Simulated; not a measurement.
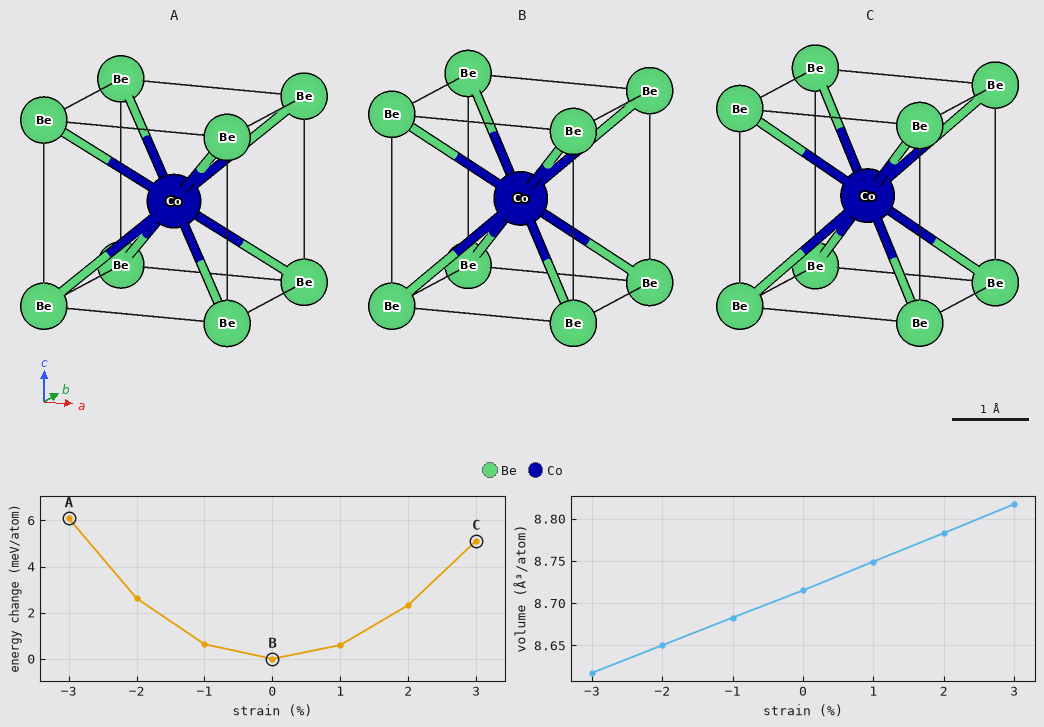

Members of a series of calculations on crystalline BeCo (set up in Pm-3m), marked on the first curve. Style: ball-and-stick. Shown: the cell of the calculation, slightly off an axis.

The calculation used an electronic-structure code, DFT PBE, scalar-relativistic, plane waves, PAW. Set-up: plane-wave cutoff 420 eV; k-point mesh 16 × 16 × 16; occupations gaussian; smearing width 0.1 eV; collinear spin.

Describe the series.

Uniaxial strain along c; a, b and atoms relaxed. A (strain −3.0 %): energy change 6.1 meV/atom, volume 8.62 Å³ per atom. B (strain 0.0 %): energy change 0.0 meV/atom, volume 8.72 Å³ per atom. C (strain 3.0 %): energy change 5.1 meV/atom, volume 8.82 Å³ per atom. The rest compares A with C. Cell: a = b 2.618 → 2.570 Å (−1.8 %), c 2.515 → 2.671 Å (+6.2 %). Volume +2.3 %. Among the bonded contacts that change: Co–Co 2.515 → 2.671 Å, Co–Co 2.618 → 2.570 Å, Be–Co 2.238 → 2.255 Å.

Wall-clock times with 2 atoms in the input, where recorded: PBE single point, 10 s; PBE cell relaxation (6 runs), 69 to 73 s each. They ran on one thread (processor not recorded). The times give a sense of scale, and aren't a controlled comparison. The program was a development build.
